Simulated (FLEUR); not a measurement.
System: CdI2-type HfS₂, space group P-3m1, 3 atoms in the cell.

Space group P-3m1 (No. 164). a = 3.640 Å, b = 3.640 Å, c = 6.056 Å, α = 90.00°, β = 90.00°, γ = 120.00°
```
atom  site  symmetry       x       y       z
  Hf    1a      -3m.  0.0000  0.0000  0.0000
   S    2d       3m.  0.3333  0.6667  0.2360
```

Computed with FLEUR: PBEsol, all-electron, spin-orbit coupling, no magnetisation, 6×6×4 k mesh, Fermi-Dirac smearing of 0.05 eV.

What will the band structure look like? The path is Γ–M–K–Γ–A–L–H–A|L–M|K–H.

The material is gapped. The gap along this path is 1.03 eV and indirect, from the valence-band top at Γ to the conduction-band bottom at L; the smallest direct gap is 1.83 eV, at Γ. At A the top valence band lies only 0.09 eV lower. The top valence band spans 1.9 eV and the lowest conduction band 1.6 eV. The direct gaps are 4.11 eV at K, 2.44 eV at M and 1.83 eV at Γ.

Spin-orbit coupling is added in second variation on a limited number of bands. LDA, GGA and most meta-GGA functionals understate gaps. The cell is a database's computed one.

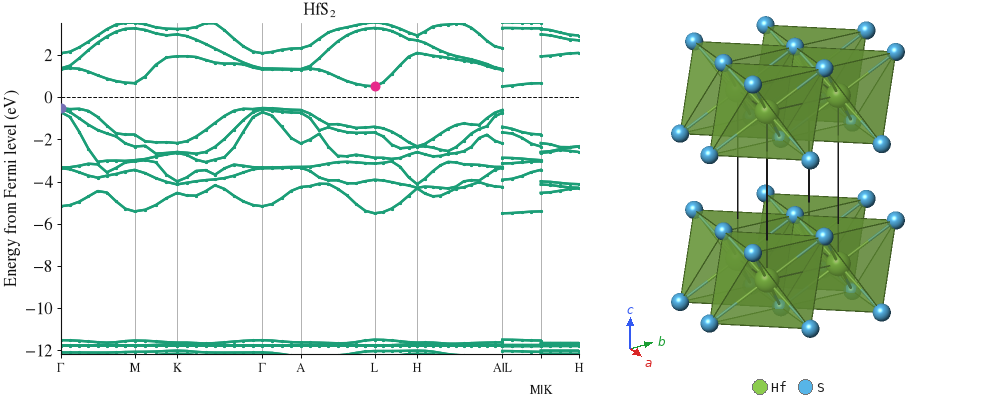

Band structure, beside the structure. Energies are counted from the Fermi level.

Time and hardware: the PBEsol band structure with spin-orbit coupling behind this (3 atoms in its input) took 11 min on one thread of Arm Neoverse V1. Launch command: `inpgen -f crystal.txt -profile fastHighL; fleur_MPI; fleur_MPI (bands)`. The host was shared with other jobs, which can slow a run.
